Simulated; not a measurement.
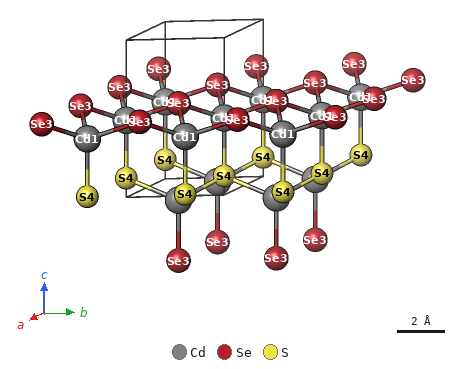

Reference structure: crystalline Cd2SeS (built on the database structure type) at its r2SCAN-relaxed geometry. A ball-and-stick model of the cell of the calculation, repeated 2 × 2 × 1 with one cell outlined, seen slightly off an axis.

Computed with DFT, HSE06, plane waves, PAW. Set-up: plane-wave cutoff 420 eV; k-point mesh 6 × 6 × 4; occupations fixed; no spin polarisation.

Change: The cell is strained by +3.7 % along [1 2 0] and none across it (volume +3.7 %). The atoms were relaxed with r2SCAN under that strain, and this is a single point on that geometry.

Predict the response.

Answer. The energy rises by 7.7 meV per atom. Pressure: 0.2 GPa before, −1.7 GPa after. The principal stresses (compression positive) are −1.1 GPa along c, −1.3 GPa along a, −2.6 GPa along [1 2 0]. The largest force is 0.014 eV/Å, on the S atom. Some distances before and after: Cd–S 2.572 → 2.604 to 2.622 Å, Cd–Se 2.632 → 2.661 to 2.669 Å, Cd–Se 2.662 → 2.690 Å, Cd–S 2.548 → 2.573 Å. The space group (tolerance 0.01 Å) goes from P3m1 (No. 156) to Cm (No. 8).

The changed structure in the same view:

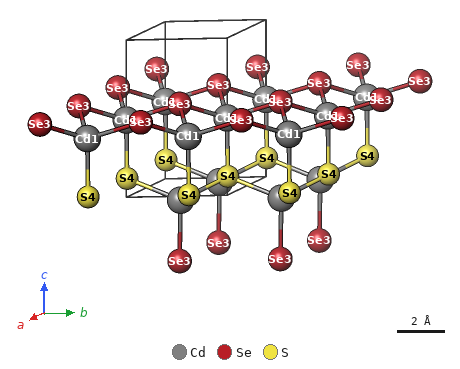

Time and hardware: of two timed runs behind this (HSE06 single point; inputs of 4 atoms), the shorter took 2.1 min of wall time and the longer 3.5 min, on 4 threads of Arm Neoverse V1. Launch command: `dft run input.yaml --threads 4 --pin off --max-ram 4608MiB --backend cpu --events-out ev --progress --plain --runs-dir out`. The hosts were shared, and the program was a development build.
